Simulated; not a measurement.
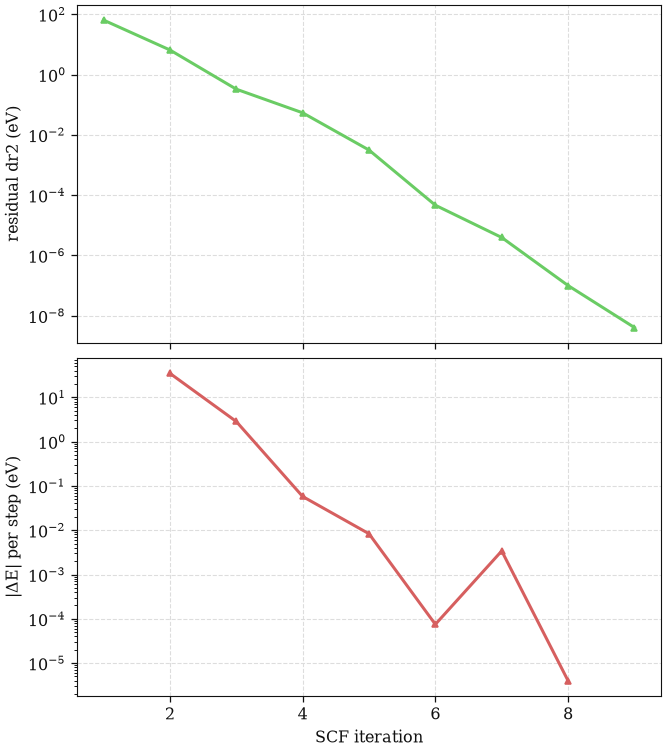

The plot shows the SCF iterations of a calculation: density residual dr2, step-to-step change of the Harris–Foulkes energy. Energy differences below 3 × 10⁻⁶ eV aren't drawn. The starting density is a sum of atomic densities corrected by a trained network.

WN2 (9 atoms in the cell), run with an electronic-structure code.

```
crystal:
  lattice:
    - [2.9458206219, 0.0, 0.0]
    - [-1.4729103109, 2.5511554935, 0.0]
    - [0.0, 0.0, 14.4038126127]
  atoms:
    - { symbol: W, position: [0.0, 0.0, 0.0] }
    - { symbol: W, position: [0.6666666667, 0.3333333333, 0.3333333333] }
    - { symbol: W, position: [0.3333333333, 0.6666666667, 0.6666666667] }
    - { symbol: "N", position: [0.3333333333, 0.6666666667, 0.9256331178] }
    - { symbol: "N", position: [0.0, 0.0, 0.7410335489] }
    - { symbol: "N", position: [0.0, 0.0, 0.2589664511] }
    - { symbol: "N", position: [0.6666666667, 0.3333333333, 0.0743668822] }
    - { symbol: "N", position: [0.6666666667, 0.3333333333, 0.5922997845] }
    - { symbol: "N", position: [0.3333333333, 0.6666666667, 0.4077002155] }
basis:
  ecutwfc: "120 eV"
kpoints:
  mp_grid: { grid: [15, 15, 4] }
hamiltonian:
  xc: pbe
  dispersion: d3bj
scf:
  occupations: { method: gaussian, width: 0.01 }
  max_iter: 75
output:
  forces: true
  eigenvalues: true
  stress: true
```

Run as:
```bash
dft run input.yaml --threads 1 --pin off --max-ram 1331MiB --backend cpu --events-out ev --progress --plain --runs-dir out
```

> Did the calculation converge?

Converged, in 9 iterations. The residual falls at every step.

> Read the residual at the first and at the last step drawn.

It starts near 60 and ends near 4 × 10⁻⁹ eV.

> Is anything amiss with this input?

The input holds a fault (a cutoff far too low). The SCF closed all the same, which doesn't make the results meaningful for the real system.

The run behind this (9 atoms in its input) took 7.6 s of wall time on one thread (processor not recorded). The program was a development build.
